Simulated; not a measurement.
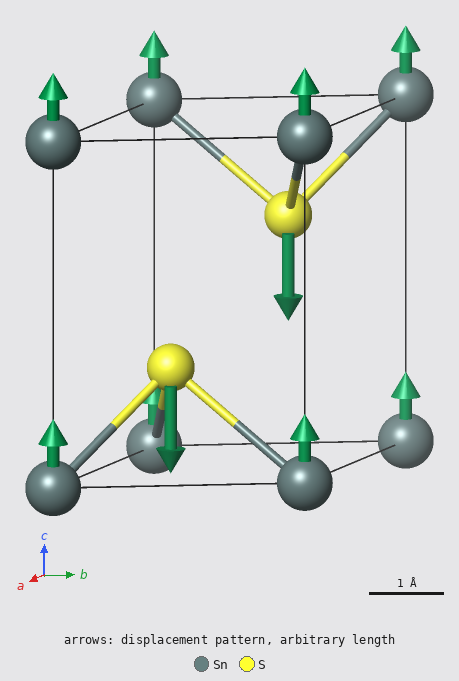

One vibrational mode of crystalline SnS₂ relaxed at 30 GPa at the zone centre. Displacements are drawn as green arrows; their common scale and sign are arbitrary. The picture is a ball-and-stick view of the cell of the calculation, seen slightly off an axis.

Level of theory: DFT PBE, scalar-relativistic, plane waves, PAW.

The input:
```yaml
crystal:
  lattice:
    - [3.4690253535, 0.0, 0.0]
    - [-1.7345126767, 3.0042640825, 0.0]
    - [0.0, 0.0, 4.8251973701]
  atoms:
    - { symbol: Sn, position: [0.0, 0.0, 0.0] }
    - { symbol: S, position: [0.6666666667, 0.3333333333, 0.3025418114] }
    - { symbol: S, position: [0.3333333333, 0.6666666667, 0.6974581886] }
basis:
  ecutwfc: 420
kpoints:
  mp_grid: { grid: [12, 12, 10] }
hamiltonian:
  xc: pbe
scf:
  occupations: { method: fermi_dirac, width: 0.15 }
output:
  eigenvalues: true
phonons:
  method: dfpt
  eigenvectors: true
```

Run as
```bash
dft run input.yaml --threads 1 --pin off --max-ram 3072MiB --backend cpu --events-out ev --progress --plain --runs-dir out
```

The frequencies depend somewhat on the k-mesh and the smearing.

**Give the symmetry, activity and frequency of this mode.**

This is the A₂u mode at 45.6 meV, the highest optical level, infrared-active by symmetry. The S sublattice moves against the Sn sublattice, along c; the kinetic energy is shared as S 65 %, Sn 35 %. In this calculation the crystal has no gap, so free carriers would screen its infrared response.

The PBE phonon run behind this took 2.8 min on one thread of Arm Neoverse V1, with a peak memory of 1.3 GiB. The host was shared, and the program was a development build.
